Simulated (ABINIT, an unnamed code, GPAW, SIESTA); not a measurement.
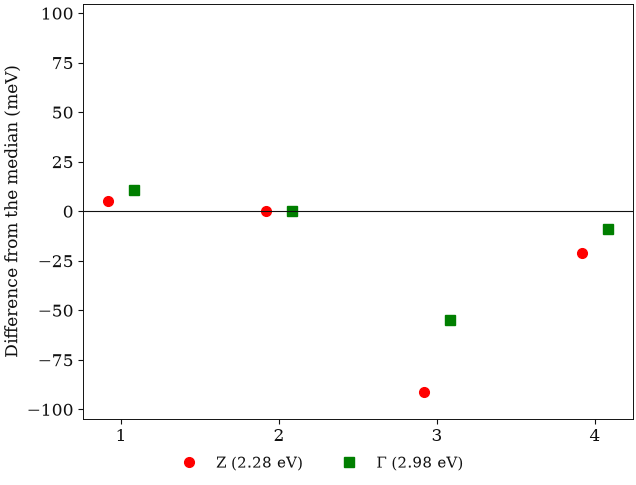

Direct gap at each named k point, for BiOBr, space group P1 (No. 1), 6 atoms in the cell, atoms moved at random, drawn with an rms of 0.05 Å; a = 3.92 Å, b = 3.92 Å, c = 8.08 Å, α = 90.00°, β = 90.00°, γ = 90.00°. Four programs ran PBEsol (no spin polarisation, no spin-orbit coupling) on the same cell and 7×7×4 k mesh. The plot shows each result less the median of the plane-wave and all-electron runs, which the legend gives. In reduced coordinates of the cell that was run, Z is (0, 0, 0.5). The smallest gap over all k points computed is less than these values: 2.08 eV in unnamed-code LAPW, from the valence top at (0, 0.429, −0.5) in reduced coordinates to the conduction bottom at Z.

**The programs are ABINIT, unnamed-code LAPW, GPAW and SIESTA. Which number lies farthest out, and which program is it likely to be?**

Number 3, off by −91 meV at Z; it is SIESTA (local basis). The numbers: 1 unnamed-code LAPW; 2 ABINIT; 3 SIESTA; 4 GPAW.

The plane-wave and all-electron programs (unnamed-code LAPW, GPAW and ABINIT) agree within 26 meV at these points. SIESTA departs by up to −91 meV (at Z).

| program | kind | valence electrons | Z (eV) | Γ (eV) |
| --- | --- | --- | --- | --- |
| unnamed-code LAPW | all-electron | – | 2.283 | 2.992 |
| ABINIT | plane waves | 56 | 2.278 | 2.981 |
| SIESTA | local basis | 56 | 2.187 | 2.926 |
| GPAW | plane waves | 56 | 2.257 | 2.972 |

Settings. all-electron LAPW, Fermi-Dirac smearing of 0.05 eV (unnamed code). PseudoDojo NC SR PBEsol v0.4.1 standard, 1143 eV cutoff, Fermi-Dirac smearing of 0.05 eV (ABINIT 10.8.3 (patched build)). PseudoDojo 0.4 standard (PBEsol files), Fermi-Dirac smearing of 0.05 eV (SIESTA). PAW data sets generated in the run's folder for this functional, 800 eV cutoff, Fermi-Dirac smearing of 0.05 eV (GPAW).

Spin-orbit coupling is left out, which matters for Bi and Br. SIESTA: the basis of atomic orbitals isn't converged, which shifts gaps and empty levels.

Wall times with 6 atoms in the input: PBEsol single point in the unnamed code, 4.5 min on 4 threads, on Arm Neoverse V1 or Intel Xeon 6975P-C (Granite Rapids). The times give a sense of scale. The hosts were shared, so the times are rough. The unnamed code was a development build.
